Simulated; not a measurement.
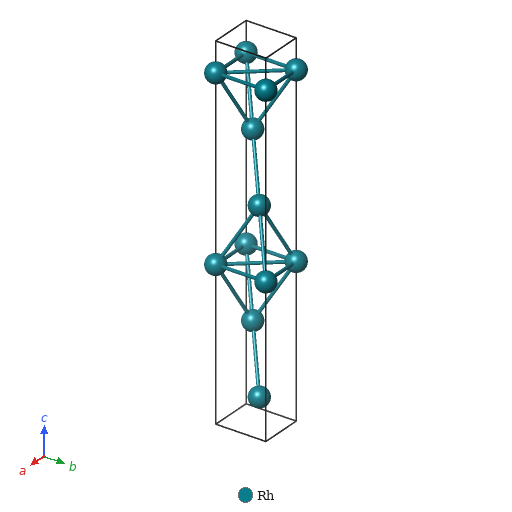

System: Rh, space group Fm-3m (No. 225). The picture shows the cell.

Structure:
```
CELL_PARAMETERS angstrom
1.91497 -1.91497 0.00000
1.91497 0.00000 -1.91497
7.65986 7.65986 7.65986
ATOMIC_POSITIONS crystal
Rh 0.66667 0.66667 0.08332
Rh 0.00000 0.00000 0.91665
Rh 0.33333 0.33333 0.24998
Rh 0.66667 0.66667 0.58332
Rh 0.00000 0.00000 0.41665
Rh 0.33333 0.33333 0.74998
```

How it was computed, with an electronic-structure code: rigid opening of a crystal across a plane by lengthening cell vector c along the normal, one cut a cell, unrelaxed, by plane-wave density functional theory with PAW datasets, free energies less that of the undisturbed cell; scalar-relativistic. Level: PBE, no spin polarisation.

```
          setting                          value
      wave cutoff                         420 eV
           k mesh                        25×25×5
      occupations                       Gaussian
   smearing width                        0.15 eV
          k shift         (0, 0, 0) (mesh steps)
            start                        relaxed
height of the cut  0 (fraction of cell vector c)
```

Describe the result: the separation energy and traction against opening. The opening takes the values −0.30, 0.00, 0.25, 0.50, 1.00, 1.50, 2.00, 3.00, 6.00 Å.

The energy levels off at about 4120 mJ/m², the work of separating the two rigid halves, or 2060 mJ/m² for each new face on average. The energy rises on both sides of the starting structure, which is therefore a minimum along this path. The separation energy is 1155.6 mJ/m² at opening −0.30 Å and 4120.4 mJ/m² at 6.00 Å; the lowest computed point is at opening 0.00 Å (0.0 mJ/m²), and no other minimum shows. The traction goes from −91 GPa at opening −0.30 Å to 0 GPa at 6.00 Å, not monotonically, with a high of 32 GPa at 0.50 Å.

```csv
opening (Å),separation energy (mJ/m²),traction (GPa)
-0.30,1155.6,-91
0.00,0.0,0
0.25,397.7,27
0.50,1161.6,32
1.00,2571.0,23
1.50,3417.3,12
2.00,3830.3,5
3.00,4078.0,1
6.00,4120.4,0
```

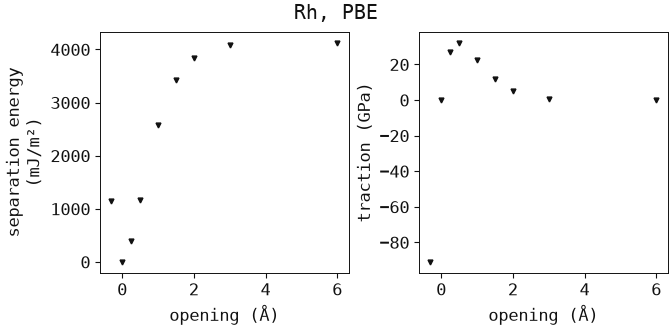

Timing: 9 of the runs behind this (PBE single point; inputs of 6 atoms) took 29 to 53 s of wall time each (median 36 s), on 2 threads of virtual AMD Turin (Zen 5). Launch command: `dft run input.yaml --threads 2 --pin off --max-ram 5120MiB --backend cpu --events-out ev --progress --plain --runs-dir out`. The hosts were shared with other jobs. The program was a development build.
